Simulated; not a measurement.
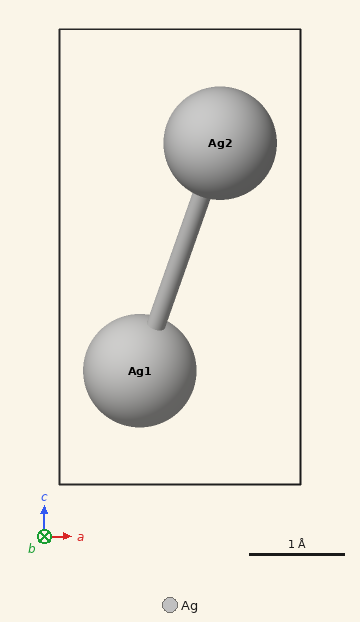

Figure 1. The structure (ball-and-stick view of the cell of the calculation, along the b axis; atoms are numbered from 1 in the order of the input). Near neighbours in the crystal (not all of them lie inside the picture): Ag has 12 Ag at 2.93 Å.

**What a change does: single-point calculation on Ag**

System: Ag (2 atoms in the cell).
Method of run A: DFT, PBE, all-electron LAPW, scalar-relativistic, no spin polarisation.

The structure derives from an entry of the Crystallography Open Database. Text and figures count atoms from 1; the logs count them from 0 in places.

**The input, run A**
```yaml
crystal:
  lattice:
    - [2.9299980804, 0.0, 0.0]
    - [-1.4649990402, 2.5374527707, 0.0]
    - [0.0, 0.0, 4.79]
  atoms:
    - { symbol: Ag, position: [0.3333333333, 0.6666666667, 0.25] }
    - { symbol: Ag, position: [0.6666666667, 0.3333333333, 0.75] }
kpoints:
  mp_grid: { grid: [4, 4, 2] }
scf:
  occupations: { method: fermi_dirac, width: 0.03 }
hamiltonian:
  xc: pbe
  pseudopotentials: { kind: all_electron, lapw: { basis_error: 0.00025 } }
output:
  forces: true
  stress: true
  eigenvalues: true
```

Hardware: 1 thread of an x86-64 CPU, shared host.

**Output, shortened to warnings, some set-up lines, iterations and results (run A)**
```
Basis set: ecut = 267.96814989724015 eV, 337 PW (Γ), exchange–correlation at level 2
Symmetry: 24 space group operations
k-points: 8 of 32
Initial density: superposition of atomic densities (chi_scale 0.1, normalization cell)
[...]
SCF iter   1: F=—  HF=-289312.905176 eV  |F-HF|=—  |Δ(HF+E_count)|=         —  Δρ=1.82e-2  dr2=7.31e-2  ethr=1.90e-4  ⟨swp⟩=2.9  Hψ=1266  notcnv=0
SCF iter   2: F=—  HF=-289312.568277 eV  |F-HF|=—  |Δ(HF+E_count)|=   3.37e-1  Δρ=6.60e-4  dr2=7.02e-5  ethr=1.85e-7  ⟨swp⟩=2.6  Hψ=1057  notcnv=0
SCF iter   3: F=—  HF=-289312.469487 eV  |F-HF|=—  |Δ(HF+E_count)|=   9.88e-2  Δρ=3.27e-3  dr2=2.29e-3  ethr=1.85e-7  ⟨swp⟩=4.0  Hψ=758  notcnv=0
SCF iter   4: F=—  HF=-289312.467199 eV  |F-HF|=—  |Δ(HF+E_count)|=   2.29e-3  Δρ=4.74e-4  dr2=4.48e-5  ethr=1.85e-7  ⟨swp⟩=3.0  Hψ=631  notcnv=0
SCF iter   5: F=—  HF=-289312.467247 eV  |F-HF|=—  |Δ(HF+E_count)|=   4.82e-5  Δρ=2.89e-5  dr2=1.31e-7  ethr=1.18e-7  ⟨swp⟩=2.1  Hψ=539  notcnv=0
SCF iter   6: F=-289312.467248 eV  HF=-289312.467248 eV  |F-HF|=8.27e-9  |Δ(HF+E_count)|=   1.21e-6  Δρ=4.22e-6  dr2=3.06e-9  ethr=3.45e-10  ⟨swp⟩=3.0  Hψ=595  notcnv=0
SCF 1 converged in 6 iterations: F = -289312.467248 eV  dr2 = 3.06e-9
SCF converged after 6 iterations
Free energy (F): -289312.467248 eV
Harris-Foulkes:  -289312.467248 eV  (|F-HF|=8.27e-9)
Internal energy: -289312.461838 eV  (E = F + TS)
E sigma→0 (E₀):  -289312.464543 eV
Entropy (-TS):   -0.005410 eV (-2.705 meV/atom)
Fermi energy:    18.534036 eV
--- Per-component energies (eV) ---
  E_band       = -447.313932
  E_kinetic    = 302495.387275
  E_xc         = -8133.134895
  E_electrostatic = -583674.714218  (all electrons and nuclei)
  E_smearing   = -0.005410  (= −TS)
  E_closure    = 0.000000  (closes the sum)
  E_atoms      = -289307.169094  (free atoms, spherical and without spin; not in F)
  Σ components = -289312.467248   (vs F -289312.467248, Δ=0.00e0)
  Basis errors (estimates in eV, not in F): energy 4.7e-5 per atom: plane waves 4.4e-5 (3.2e-5 summed), levels above the bands 2.9e-104, relativity 3.9e-9, radial functions 3.2e-6, core shells 3.3e-7; eigenvalues (radial functions only) 2.1e-6; not estimated: angular momenta, meshes, grids; target …
--- Forces (eV/Å), atoms counted from 1 ---
  atom   1  Ag     0.00000000     0.00000000     0.00000000
  atom   2  Ag     0.00000000    -0.00000000    -0.00000000
  max |Σ_I F_I| component: 9.25e-18 eV/Å
--- Stress (GPa, compression-positive) ---
        1.916968      -0.000000       0.000000
       -0.000000       1.916968      -0.000000
        0.000000      -0.000000      -1.932970
  P = ⅓ Tr σ = 0.6337 GPa (6.337 kbar)
```

The input of run B differs as follows (lines with − go, lines with + come):
```diff
-  mp_grid: { grid: [4, 4, 2] }
+  mp_grid: { grid: [10, 10, 5] }
```

Predict how the results change.

The free energy of run B is 51.5 meV per atom lower, which measures how much it depends on this numerical setting. The SCF takes 8 iterations against 6. The irreducible k-points go from 8 to 42.

**Output, shortened to warnings, some set-up lines, iterations and results (run B)**
```
Basis set: ecut = 267.96814989724015 eV, 337 PW (Γ), exchange–correlation at level 2
Symmetry: 24 space group operations
k-points: 42 of 500
Initial density: superposition of atomic densities (chi_scale 0.1, normalization cell)
[...]
SCF iter   1: F=—  HF=-289313.010726 eV  |F-HF|=—  |Δ(HF+E_count)|=         —  Δρ=1.82e-2  dr2=7.10e-2  ethr=1.84e-4  ⟨swp⟩=3.0  Hψ=6669  notcnv=0
SCF iter   2: F=—  HF=-289312.662437 eV  |F-HF|=—  |Δ(HF+E_count)|=   3.48e-1  Δρ=3.11e-3  dr2=3.40e-3  ethr=8.95e-6  ⟨swp⟩=2.0  Hψ=5415  notcnv=0
SCF iter   3: F=—  HF=-289312.572672 eV  |F-HF|=—  |Δ(HF+E_count)|=   8.98e-2  Δρ=5.19e-3  dr2=7.94e-3  ethr=8.95e-6  ⟨swp⟩=3.0  Hψ=3437  notcnv=0
SCF iter   4: F=—  HF=-289312.569802 eV  |F-HF|=—  |Δ(HF+E_count)|=   2.87e-3  Δρ=2.20e-3  dr2=1.86e-3  ethr=8.95e-6  ⟨swp⟩=2.0  Hψ=2813  notcnv=0
SCF iter   5: F=—  HF=-289312.570250 eV  |F-HF|=—  |Δ(HF+E_count)|=   4.48e-4  Δρ=5.47e-4  dr2=1.27e-4  ethr=4.89e-6  ⟨swp⟩=2.0  Hψ=2811  notcnv=0
SCF iter   6: F=—  HF=-289312.570275 eV  |F-HF|=—  |Δ(HF+E_count)|=   2.45e-5  Δρ=1.00e-4  dr2=2.63e-6  ethr=3.34e-7  ⟨swp⟩=2.3  Hψ=2821  notcnv=0
SCF iter   7: F=—  HF=-289312.570275 eV  |F-HF|=—  |Δ(HF+E_count)|=   9.66e-7  Δρ=2.02e-5  dr2=1.56e-7  ethr=6.92e-9  ⟨swp⟩=2.1  Hψ=2816  notcnv=0
SCF iter   8: F=-289312.570275 eV  HF=-289312.570275 eV  |F-HF|=6.17e-9  |Δ(HF+E_count)|=   1.72e-8  Δρ=4.58e-6  dr2=8.90e-9  ethr=4.11e-10  ⟨swp⟩=2.3  Hψ=2825  notcnv=0
SCF 1 converged in 8 iterations: F = -289312.570275 eV  dr2 = 8.90e-9
SCF converged after 8 iterations
Free energy (F): -289312.570275 eV
Harris-Foulkes:  -289312.570275 eV  (|F-HF|=6.17e-9)
Internal energy: -289312.566955 eV  (E = F + TS)
E sigma→0 (E₀):  -289312.568615 eV
Entropy (-TS):   -0.003320 eV (-1.660 meV/atom)
Fermi energy:    17.807788 eV
--- Per-component energies (eV) ---
  E_band       = -447.204081
  E_kinetic    = 302495.633840
  E_xc         = -8133.148249
  E_electrostatic = -583675.052546  (all electrons and nuclei)
  E_smearing   = -0.003320  (= −TS)
  E_closure    = 0.000000  (closes the sum)
  E_atoms      = -289307.169094  (free atoms, spherical and without spin; not in F)
  Σ components = -289312.570275   (vs F -289312.570275, Δ=0.00e0)
  Basis errors (estimates in eV, not in F): energy 5.1e-5 per atom: plane waves 4.9e-5 (2.4e-5 summed), levels above the bands 2.9e-102, relativity 3.9e-9, radial functions 1.9e-6, core shells 3.3e-7; eigenvalues (radial functions only) 2.1e-6; not estimated: angular momenta, meshes, grids; target …
--- Forces (eV/Å), atoms counted from 1 ---
  atom   1  Ag     0.00000000     0.00000000     0.00000000
  atom   2  Ag    -0.00000000    -0.00000000     0.00000000
  max |Σ_I F_I| component: 0.00e0 eV/Å
--- Stress (GPa, compression-positive) ---
        0.899682       0.000000       0.000000
        0.000000       0.899682      -0.000000
        0.000000      -0.000000       0.327426
  P = ⅓ Tr σ = 0.7089 GPa (7.089 kbar)
```

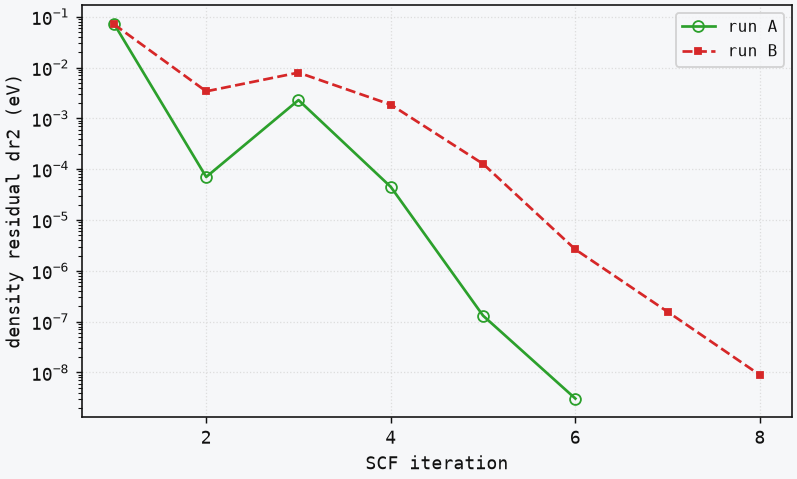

Figure 2. Convergence of the two runs: density residual dr2 against the SCF iteration. Run A takes 6 iterations in all, and run B takes 8.

**The two runs side by side**

```csv
quantity,run A,run B
outcome,converged,converged
free energy per atom (eV),−144656.2336,−144656.2851
"energy per atom, smearing taken to zero (eV)",−144656.2323,−144656.2843
pressure (GPa),0.63,0.71
largest force (eV/Å),0.000,0.000
SCF iterations,6,8
irreducible k-points,8,42
plane waves at Γ,337,337
wall time (shared host),4.4 s,13 s
```

For run A: The k-point mesh may be coarse for a cell of this size, so the results may not be converged.
